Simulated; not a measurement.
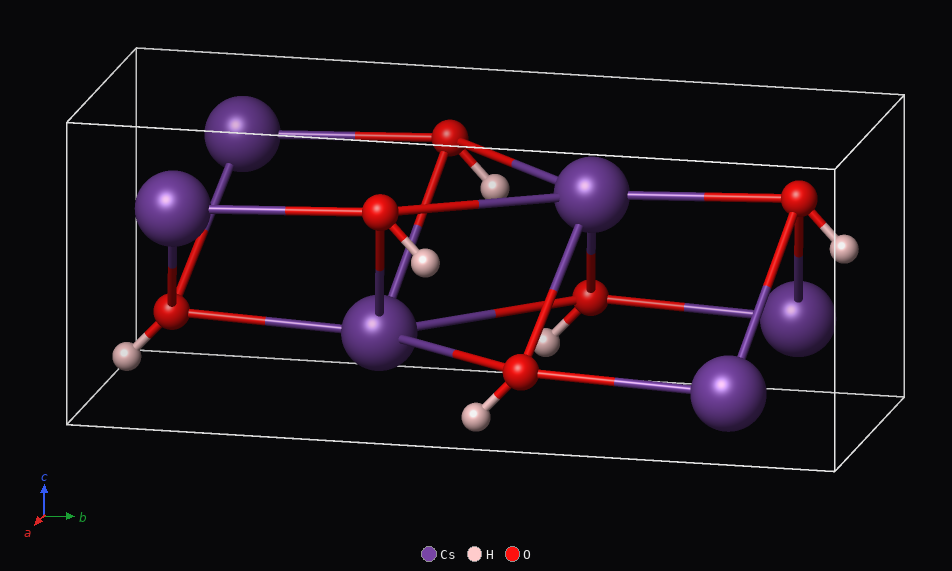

A ball-and-stick picture of a crystal structure, seen slightly off an axis. Atoms at the boundary of the conventional unit cell (the box) are drawn once for each face, edge or corner they touch.

The lattice constants are a = 4.32 Å, b = 11.38 Å, c = 4.50 Å, α = 90.00°, β = 90.00°, γ = 90.00°.

Question: Find the formula by counting the atoms in the cell.

Answer: CsHO. The cell holds 4 Cs, 4 H, 4 O, counting shared atoms by their share.

Question: Name the space group.

Answer: Cmc2_1 (No. 36), with Cs on 4a, H on 4a and O on 4a.

Question: How do the bonded atoms link up through the crystal?

Answer: With all bonds counted the structure is a three-dimensional framework. Leaving out the bonds to Cs, what remains is separate HO groups.

The structure was taken from a structure listed in the Materials Project. Earlier steps of the study may have refined or changed the cell and positions. The program was used for an electronic-structure calculation on it.

Timing: the PBEsol single point behind this (18 atoms in its input) needed 6.1 s of wall time on 4 threads (processor not recorded). The command was `dft run input.yaml --threads 4 --pin off --max-ram 5120MiB --backend cpu --events-out ev --progress --plain --runs-dir out`. The program was a development build.
